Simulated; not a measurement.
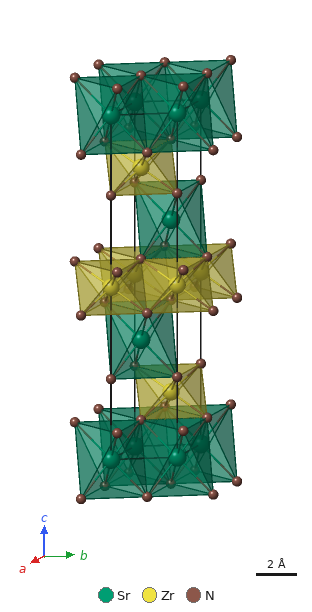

Reference structure: a symmetric starting cell of SrZrN2. The picture is a polyhedral view of the conventional cell (3 times the calculation's cell), seen slightly off an axis. Lengths and directions refer to the drawn axes.

Level of theory: DFT PBE, scalar-relativistic, plane waves, PAW. Set-up: plane-wave cutoff 420 eV; k-point mesh 12 × 12 × 12; occupations gaussian; smearing width 0.05 eV; no spin polarisation.

The variant: The cell is strained by +6.1 % along c and +0.1 % across it (volume +6.4 %) and the N atoms are displaced by 0.38 Å relative to the cell. No relaxation follows. The starting cell wasn't computed here and needn't be at equilibrium, so pressure and forces aren't due to the change alone.

### What does the calculation give for the changed structure?

The pressure is 10.4 GPa (not all of it need come from the change, since the unchanged cell can be under pressure at this level too). The principal stresses (compression positive) are −1.7 GPa along c and 16.5 GPa across it. The largest forces, 5.2 eV/Å, act on 2 N atoms of the calculation's cell. The forces point straight back along the displacements (cosine −1.00). Among the bonded contacts that change: N–Sr 2.637 → 2.986 Å, N–Zr 2.282 → 2.142 Å. The space group stays R-3m (No. 166).

Drawn alike, the variant:

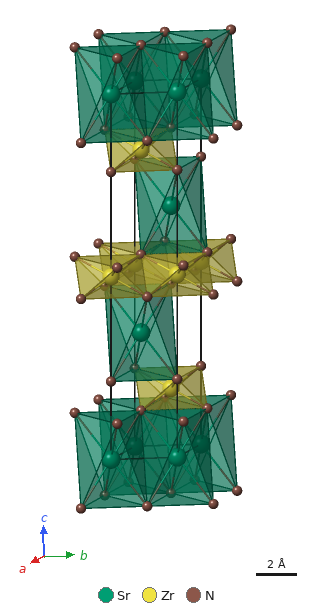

Time and hardware: the PBE single point behind this (4 atoms in its input) took 31 s (wall time) on one thread (processor not recorded). The command was `dft run input.yaml --threads 1 --pin off --max-ram 1331MiB --backend cpu --events-out ev --progress --plain --runs-dir out`. The program was a development build.
